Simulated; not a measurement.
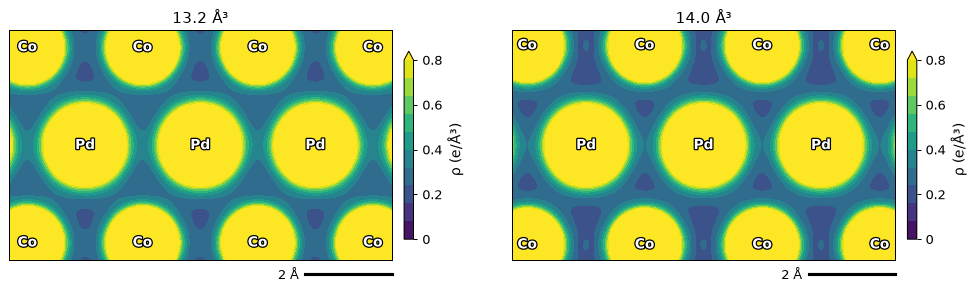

CoPd. The valence charge density (pseudo) of cells scaled evenly to different volumes (given per atom above each panel), on the (11̄0) plane of each (indices in the axes of the cell below), at one length scale and on one colour scale.

A structure from a database of computed crystals, not necessarily the ambient phase; spin-polarised.

These are results of an electronic-structure code, Kohn-Sham DFT of a periodic cell, LDA, built-in PAW, not measurements.

In a PAW calculation such maps are meaningful between the atoms, not at the nuclei.

The largest cell:

```
Pd Co
1.0
     2.72729    0.00000    0.00000
    -1.36364    0.78730    4.35042
     1.36364   -2.36190    0.00000
Pd Co
1 1
Direct
  0.50000 0.50000 0.50000
  0.00000 0.00000 0.00000
```

| volume (Å³/atom) | Co–Pd contact in the plane (Å) | ρ at its midpoint (e/Å³) | pressure (GPa) | largest moment (μB) | 
| --- | --- | --- | --- | --- |
| 13.20 | 2.633 | 0.320 | −13.0 | 1.92 | 
| 13.47 | 2.650 | ? | ? | ? | 
| 14.01 | 2.685 | 0.292 | −21.5 | 1.96 | 

Q: What values belong in the row with question marks?

A: Over the known rows ln ρ falls by 1.76 per Å of Co–Pd distance (the line through the two), which gives 0.311 e/Å³ at 2.650 Å; the calculation gives 0.310 e/Å³. For the pressure, a straight line in volume between the neighbouring rows gives −15.8 GPa; the calculation gives −16.2, lower because pressure rises ever faster on compression. For the largest moment, a straight line in volume between the neighbouring rows gives 1.93 μB; the calculation gives 1.93.

Run times: 3 timed runs behind this (LDA single point; inputs of 2 atoms) took 16 to 18 s of wall time each, on one thread of Intel Xeon at 2.3 GHz. Launch command: `dft run input.yaml --threads 1 --pin off --max-ram 3584MiB --backend cpu --events-out ev --progress --plain --runs-dir out`. The hosts were shared with other jobs. The program was a development build.
